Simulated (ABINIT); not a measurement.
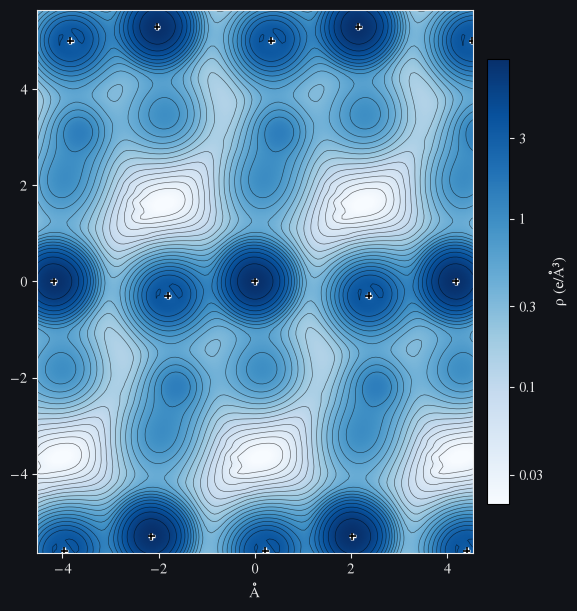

The valence electron density on a plane through atoms (crosses mark nuclei in the plane).

Theory: Kohn-Sham DFT of a periodic cell, PBE, JTH PAW PBE v2.0 in ABINIT.

Candidates:
A. MoN₂, a = 10.73 Å, b = 3.74 Å, c = 4.19 Å, α = 90.00°, β = 112.27°, γ = 90.00°. Space group C2/m; a cell that goes back to a database of computed crystals (as listed there, or changed since), not necessarily the ambient phase; not relaxed (largest force 0.3 eV/Å); computed pressure about −4 GPa in this cell.
B. SnO₂, a = 3.24 Å, b = 4.79 Å, c = 4.87 Å, α = 90.00°, β = 90.00°, γ = 90.00°. Space group P1; a cell that goes back to a database of computed crystals (as listed there, or changed since), not necessarily the ambient phase; not relaxed (largest force 1.4 eV/Å).

Q: Which candidate gave the map?

A: Candidate A: MoN₂ on the (110) plane of the conventional cell, which holds Mo and N. Mo–N (1.84 Å): ρ at the midpoint is about 1.4 e/Å³.

Wall time of the runs with 6 atoms in the input: PBE band structure, 3.6 min on 4 MPI ranks of Intel Xeon 6975P-C (Granite Rapids); PBE single point, 9.8 min on one thread of AMD EPYC 7R43 (Zen 3). The times give a sense of scale, and aren't a controlled comparison. The hosts were shared with other jobs, which can slow a run.
